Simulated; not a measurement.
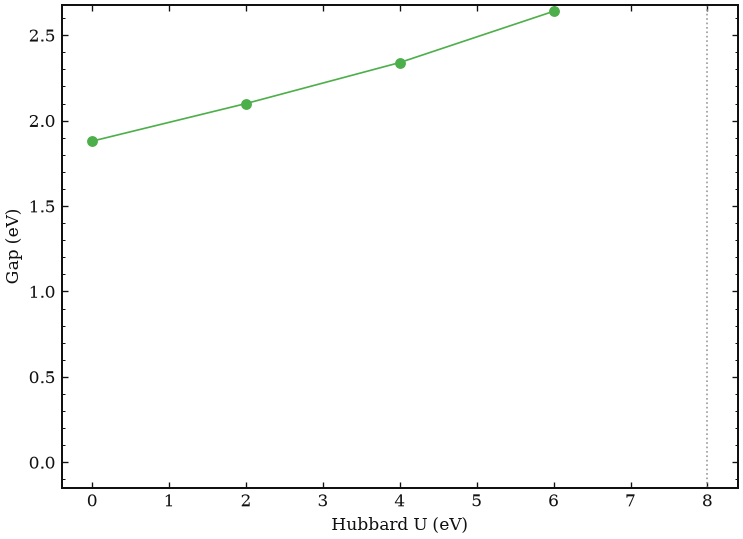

Band gap on the k mesh against U. One run is left out (dotted line).

System: BaTiO$_{3}$, space group P4mm (No. 99), 5 atoms in the cell; a = 4.000 Å, c = 4.018 Å (tetragonal axes). A Hubbard U on Ti d is varied. Method: PBEsol, all-electron LAPW, no spin polarisation, no spin-orbit coupling, 7×7×7 k mesh in the self-consistent step, Fermi-Dirac smearing of 0.05 eV.

| U (eV) | gap (eV) |
| --- | --- |
| 0 | 1.88 |
| 2 | 2.10 |
| 4 | 2.34 |
| 6 | 2.64 |

Estimate the gap at U = 8 eV.

Answer. A parabola through the gapped points gives 2.97 eV; the run gives 2.99 eV.

The gap goes from 1.88 eV at U = 0 eV to 2.99 eV at U = 8 eV. For each eV of U it grows by 0.11 eV at first and by 0.18 eV at the end.

The mesh misses the band edges, which the band path finds closer together. U is the effective U less J, on atomic orbitals that reach past the spheres. LDA, GGA and most meta-GGA functionals understate gaps. The size of a U depends on the program's projectors, so values don't carry over to other programs.

Cost: 5 timed runs behind this (inputs of 5 atoms) needed 29 to 34 s of wall time each (median 33 s), on 4 threads of Intel Xeon Platinum 8259CL (Skylake/Cascade Lake). The hosts were shared, so the times are rough. The program was a development build.
